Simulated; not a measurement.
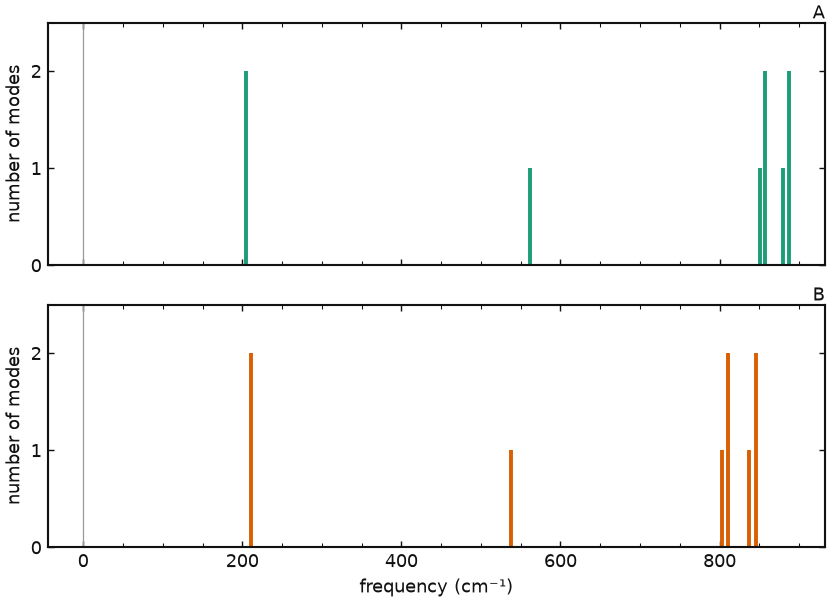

The figure compares two calculations of the zone-centre optical phonon frequencies (the three acoustic modes are left out). The first is for BP, space group P6_3mc (No. 186).

Structure:
```
B P
1.0
     3.13515    0.00000    0.00000
    -1.56757    2.71512    0.00000
     0.00000    0.00000    5.20255
B P
2 2
Direct
  0.66667 0.33333 0.50058
  0.33333 0.66667 0.00058
  0.66667 0.33333 0.87442
  0.33333 0.66667 0.37442
```

How it was computed, with an electronic-structure code: harmonic phonon frequencies at the zone centre with atoms at rest in the given cell, without the long-range term of polar modes, the three translations left out, imaginary frequencies are negative; plane waves with PAW datasets, Γ-centred k mesh. Level: PBE, no spin polarisation.

- wave cutoff: 420 eV
- k mesh: 12×12×6
- occupations: fixed
- pressure: 11 GPa
- phonon method: linear response

In the second, the cell is compressed by 4.8 % in volume, to 10.54 Å³/atom, with shape and atoms relaxed (pressure 22 GPa against 11). The second calculation uses k mesh 12×12×8.

Which of A and B is the second calculation, and what did the change do?

A. The highest mode rises from 845.6 to 887.7 cm⁻¹ (+5.0 %) and the lowest optical mode falls from 210.7 to 205.2 cm⁻¹ (−2.6 %). The shift of the highest mode amounts to a Grüneisen parameter of 0.98.

For 11.07 Å³/atom, limits of the calculation: a crossing between the sampled k points may be missed; response not fully shown to be converged on the k mesh; gap may have closed between mesh points.

For 10.54 Å³/atom, limits of the calculation: a crossing between the sampled k points may be missed; gap may have closed between mesh points.

Cost: of two timed runs behind this (PBE phonon), the shorter took 55 s of wall time and the longer 71 s, on one thread of AMD EPYC 9R45 (Zen 5). Launch command: `dft run input.yaml --threads 1 --pin off --max-ram 3072MiB --backend cpu --events-out ev --progress --plain --runs-dir out`. The hosts were shared, and the program was a development build.
